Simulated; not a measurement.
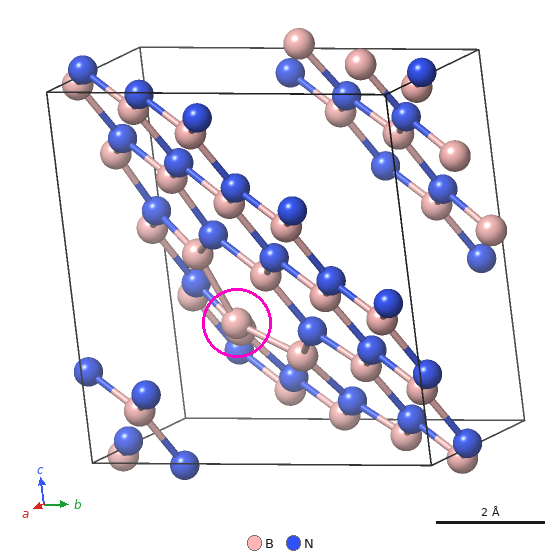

Shown here is a ball-and-stick view of the crystal, taken slightly off an axis. The supercell is drawn as a box. The host is BN, in a cell of 48 sites, and the cell is neutral. A ring marks the defect's site.

Question: Describe the defect.

Answer: Boron on a nitrogen site (an antisite). It is bonded to three B at about 1.6 Å.

The atoms were relaxed in the host's cell with DFT PBE+D3(BJ), scalar-relativistic, plane waves, PAW.

Timing: a run of the PBE+D3(BJ) relaxation behind this (48 atoms in its input) needed 94 s of wall time on 4 threads of Arm Neoverse V1, with a peak memory of 1.2 GiB. The machine was shared with other jobs. The program was a development build.
